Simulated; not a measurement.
A series of calculations on SnO$_{2}$

### Relaxation

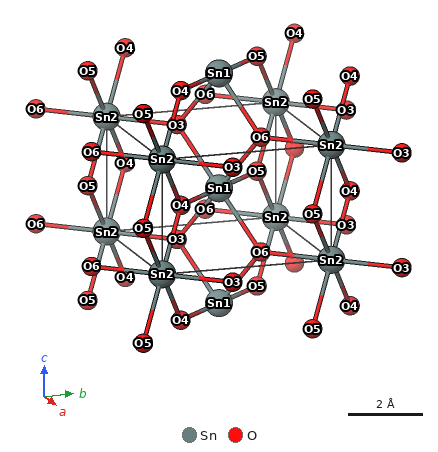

Starting structure of crystalline SnO$_{2}$ (set up in Pnnm) (coarse preliminary run). The picture is a ball-and-stick view of the cell of the calculation, seen slightly off an axis.

Computed with an electronic-structure code, DFT LDA, scalar-relativistic, plane waves, PAW.

The input:
```yaml
crystal:
  lattice:
    - [4.788004, 0.0, 0.0]
    - [0.0, 4.866582, 0.0]
    - [0.0, 0.0, 3.240898]
  atoms:
    - { symbol: Sn, position: [0.5, 0.5, 0.5] }
    - { symbol: Sn, position: [0.0, 0.0, 0.0] }
    - { symbol: O, position: [0.291855, 0.321042, 0.0] }
    - { symbol: O, position: [0.791855, 0.178958, 0.5] }
    - { symbol: O, position: [0.208145, 0.821042, 0.5] }
    - { symbol: O, position: [0.708145, 0.678958, 0.0] }
basis:
  ecutwfc: 420
kpoints:
  mp_grid: { grid: [4, 4, 6] }
hamiltonian:
  xc: lda
scf:
  occupations: { method: gaussian, width: 0.1 }
output:
  forces: true
  stress: true
  eigenvalues: true
relax:
  adjacent_minimum: "off"
  f_tol: 0.05
  max_steps: 80
  cell: { stress_tol: 0.5 }
```

Launched with:
```bash
dft run input.yaml --threads 2 --pin off --max-ram 5120MiB --backend cpu --events-out ev --progress --plain --runs-dir out
```

### What does the optimiser find from here?

The largest moves relative to the cell, 0.093 Å, are those of O3, O4, O5 and O6. O3 goes along [1 −1 0]. Sn stays in place. The volume changes by −5.6 %, with a 4.788 → 4.723 Å (−1.4 %), b 4.867 → 4.731 Å (−2.8 %), c 3.241 → 3.191 Å (−1.5 %). Some distances before and after: Sn1–O4 2.096 → 2.046 Å, Sn1–O3 2.092 → 2.056 Å. The space group (tolerance 0.01 Å) goes from Pnnm (No. 58) to P4_2/mnm (No. 136). Over 4 accepted moves (5 points after the start) the energy falls by 29.4 meV per atom. Largest force component: 0.17 eV/Å at the start, 0.0016 eV/Å at the end. Pressure: −11.22 GPa at the start and −0.44 GPa at the end. At 1 point the geometry stayed and the basis and grid were re-selected for the new cell (energy shift of 3.8 meV per atom at most each time). The run took 32 s on 2 threads of Intel(R) Xeon(R) Processor @ 2.50GHz (Skylake/Cascade Lake), on a shared host, peak memory 0.41 GiB.

After the run, drawn alike:

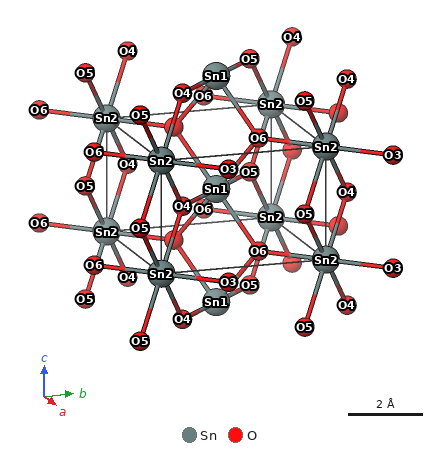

### Relaxation

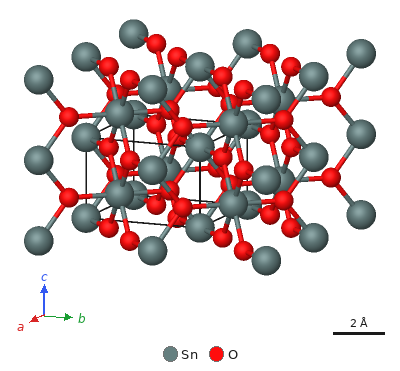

This is the input geometry for a relaxation of crystalline SnO2 (set up in Pnnm) (coarse preliminary run). Style: ball-and-stick. Shown: the cell of the calculation, repeated 2 × 2 × 2 with one cell outlined, slightly off an axis.

Level of theory: DFT r2SCAN, scalar-relativistic, plane waves, PAW.

The input:
```yaml
crystal:
  lattice:
    - [4.788004, 0.0, 0.0]
    - [0.0, 4.866582, 0.0]
    - [0.0, 0.0, 3.240898]
  atoms:
    - { symbol: Sn, position: [0.5, 0.5, 0.5] }
    - { symbol: Sn, position: [0.0, 0.0, 0.0] }
    - { symbol: O, position: [0.291855, 0.321042, 0.0] }
    - { symbol: O, position: [0.791855, 0.178958, 0.5] }
    - { symbol: O, position: [0.208145, 0.821042, 0.5] }
    - { symbol: O, position: [0.708145, 0.678958, 0.0] }
basis:
  ecutwfc: 500
kpoints:
  mp_grid: { grid: [4, 4, 6] }
hamiltonian:
  xc: r2scan
scf:
  occupations: { method: gaussian, width: 0.1 }
output:
  forces: true
  stress: true
  eigenvalues: true
relax:
  adjacent_minimum: "off"
  f_tol: 0.05
  max_steps: 80
  cell: { stress_tol: 0.5 }
```

Launched with:
```bash
dft run input.yaml --threads 2 --pin off --max-ram 5120MiB --backend cpu --events-out ev --progress --plain --runs-dir out
```

What does the optimiser find from here?

The largest moves relative to the cell, 0.092 Å, are those of O3, O4, O5 and O6. O3 goes along [1 −1 0]. Sn stays in place. The volume changes by −4.0 %, with a 4.788 → 4.759 Å (−0.6 %), b 4.867 → 4.759 Å (−2.2 %), c 3.241 → 3.200 Å (−1.2 %). Near-neighbour distances that change, for instance: Sn1–O4 2.096 → 2.057 Å, Sn1–O3 2.092 → 2.067 Å. The space group, which depends on the tolerance, stays Pnnm (No. 58). The energy falls by 98.2 meV per cell of the calculation in 3 accepted moves (4 points after the start). Largest force component: 0.13 eV/Å at the start, 0.039 eV/Å at the end. The pressure goes from −8.21 to 0.02 GPa. The SCF was repeated once at an unchanged geometry on a basis and grid sized afresh for the cell, which shifted the energy by 1.6 meV per cell of the calculation at most.

History of the run:

| step | E − E(0), meV/atom | largest force component, eV/Å | pressure, GPa | volume, Å³/atom | note |
| --- | --- | --- | --- | --- | --- |
| 0 | 0.00 | 0.1258 | -8.21 | 12.586 |  |
| 1 | -15.00 | 0.0674 | 0.29 | 12.059 |  |
| 2 | -15.85 | 0.0647 | 0.12 | 12.073 |  |
| 3 | -16.64 | 0.0393 | 0.00 | 12.081 |  |
| 4 | -16.37 | 0.0394 | 0.02 | 12.081 | same geometry, new basis |

The end point in the same view:

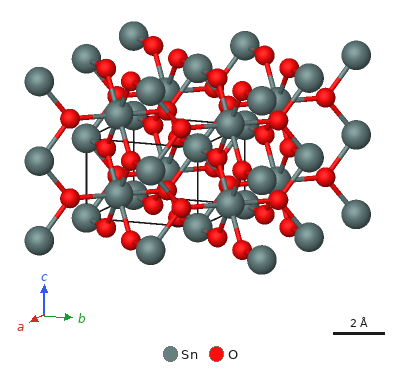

### A change

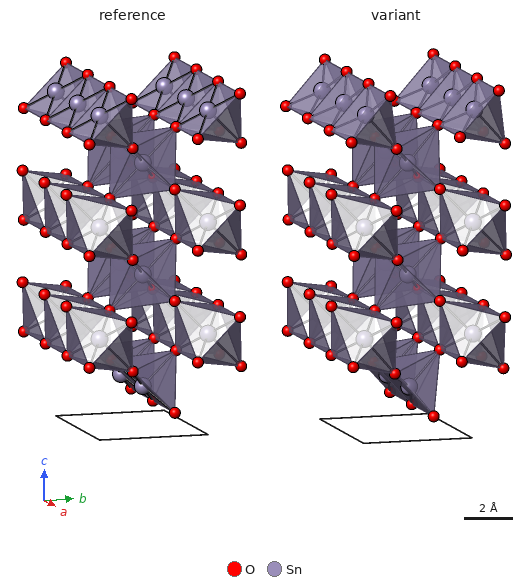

Left: a (0 1 0) slab of SnO2 as cut from the relaxed bulk. Right: the same structure after one change, at the same scale. A polyhedral model of the 2 × 1 repeat of the cell, outlined in the plane, without the vacuum, seen slightly off an axis.

The calculation used DFT r2SCAN, scalar-relativistic, plane waves, PAW. Settings: plane-wave cutoff 500 eV; occupations gaussian; no spin polarisation. The k-mesh is chosen for each cell (6×6×8, 8×6×1). Smearing widths differ between the runs.

The atoms of the slab are relaxed at the bulk's in-plane cell.

Q: What does the change do?

A: The surface energy (mean of the two faces) falls from 1.78 to 1.46 J/m². The top spacing, between the O and Sn planes, goes from 0.92 to 1.04 Å (+12.3 %), the bottom one (O to Sn) from 0.92 to 1.04 Å (+12.3 %). The lattice vectors keep their values. The largest moves relative to the structure's centre, 0.27 Å, are those of O atoms. Largest moves by element: O 0.27 Å, Sn 0.10 Å. Among the bonded contacts that change: O–Sn 2.064 → 1.998 to 2.129 Å.

### Scan

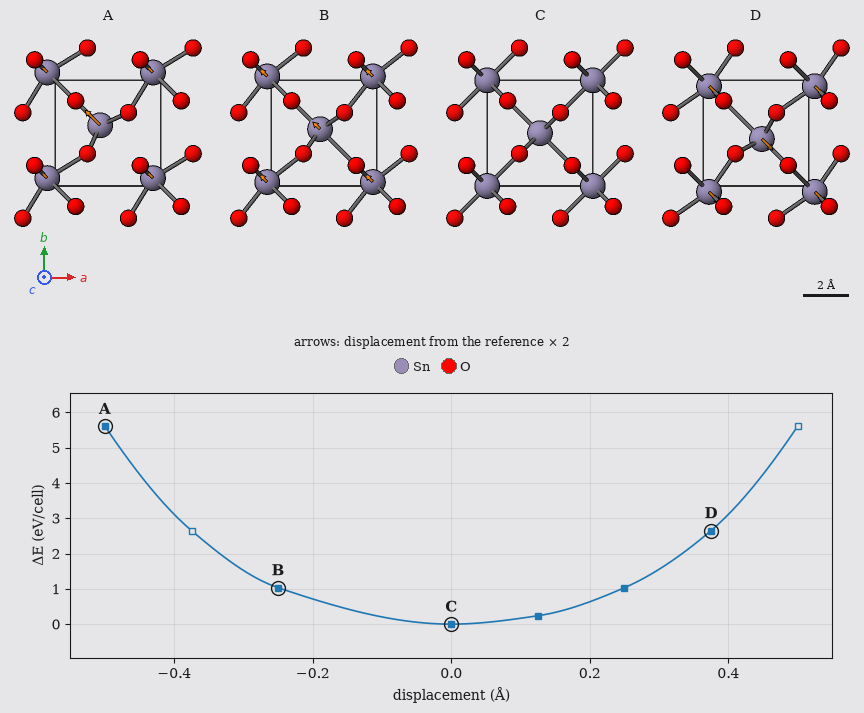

Energy scan for solid SnO₂ (P4_2/mnm), in which the whole Sn sublattice is shifted rigidly, towards the nearest copy of atom 4 (O) at 2.059 Å, all else fixed. The lettered frames are marked on the plot. Hollow markers are points alike by symmetry, not computed again. The picture is a ball-and-stick view of the cell of the calculation, repeated 1 × 1 × 2 with one cell outlined, seen along the c axis. Orange arrows: displacements from the reference.

Level of theory: DFT r2SCAN, scalar-relativistic, plane waves, PAW. Set-up: plane-wave cutoff 500 eV; k-point mesh 6 × 6 × 8; occupations gaussian; smearing width 0.05 eV; no spin polarisation. Energies (free energies at the smearing named) are counted from the relaxed crystal.

Question: What does the scan show?

Answer: The lowest computed point lies at the displacement 0.00 Å (0.00 eV/cell). At the ends of the scan the energy is 5.61 eV/cell (−0.50 Å) and 5.61 eV/cell (0.50 Å). The well is symmetric. At the highest point the shortest interatomic distance is 1.56 Å, against 2.06 Å in the reference. The distortion takes the space group from P4_2/mnm to Amm2.
